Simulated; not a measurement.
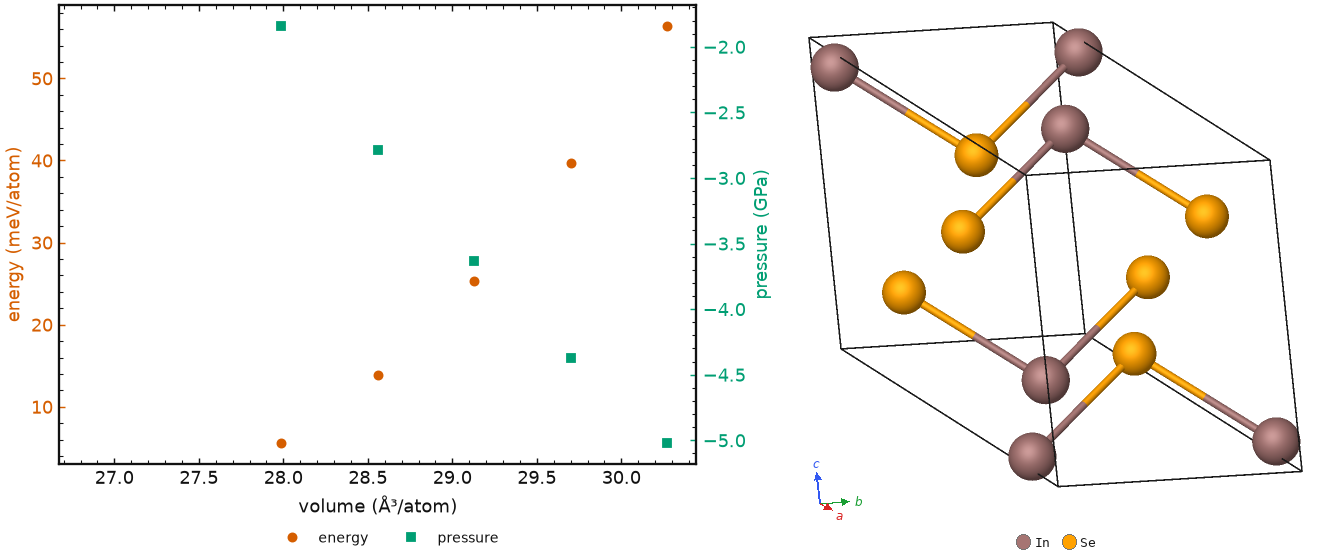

Plotted: energy and pressure against volume for InSe, space group C2/m (No. 12). The conventional cell is drawn beside the plot.

Cell as given: a = 6.178 Å, b = 6.178 Å, c = 5.073 Å, α = 108.68°, β = 108.68°, γ = 38.85°; 4 atoms.

Computed with an electronic-structure code: plane-wave DFT, no spin polarisation; energies at scaled volumes of the given cell, shape and fractions fixed, counted from the fit's minimum, third-order Birch-Murnaghan fit. Level: LDA.

- k mesh: 7×7×6
- occupations: Fermi–Dirac
- smearing width: 0.05 eV
- potentials: built-in PAW
- wave cutoff: 420 eV
- density cutoff: 1680 eV

The points at volume 26.85 Å³/atom and 27.42 Å³/atom are left out of the plot. What values does the calculation give there?

| volume (Å³/atom) | energy (meV/atom) | pressure (GPa) |
| --- | --- | --- |
| 26.85 | 0.27 | 0.44 |
| 27.42 | 0.91 | −0.77 |

Note: the atomic fractions, and in a volume scan the shape, are frozen while scaling, which makes layered, chain and framework solids too stiff.

Time and hardware: a run of the LDA equation of state behind this (4 atoms in its input) took 37 s of wall time on 2 threads of Intel Xeon 6975P-C (Granite Rapids). The host was shared, and the program was a development build.
